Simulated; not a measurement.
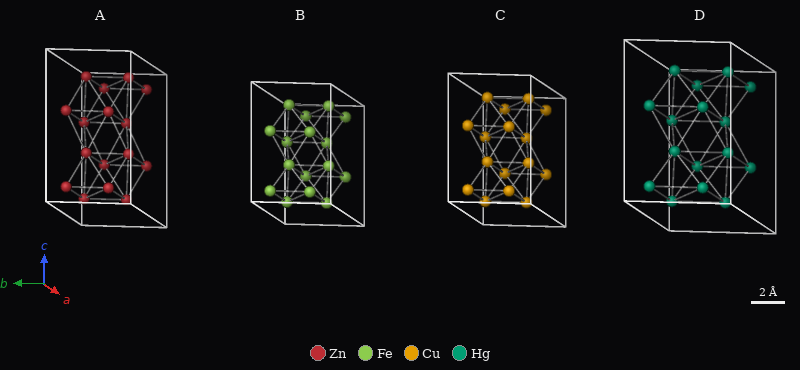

One structure type (space group P6_3/mmc for the parent) with different elements on its sites, each relaxed in cell and atoms to zero pressure (within 0.1 GPa). A ball-and-stick model of the cell of the calculation, repeated to show the pattern, seen from a free direction.

All numbers below come from DFT PBEsol, scalar-relativistic, plane waves, PAW. (plane-wave cutoff 420 eV; occupations gaussian; smearing width 0.1 eV; no spin polarisation) The k-mesh is chosen for each cell (18×18×8, 18×18×12, 18×18×10).

> Give the formulas, and rank the crystals by volume per atom, smallest first.

B = Fe (9.8 Å³), C = Cu (11.3 Å³), A = Zn (14.2 Å³), D = Hg (23.8 Å³).

Cost: 4 of the runs behind this (PBEsol cell relaxation; inputs of 2 atoms) needed 12 to 30 s of wall time each, on one thread of Intel Xeon 6975P-C (Granite Rapids). The hosts were shared with other jobs. The program was a development build.
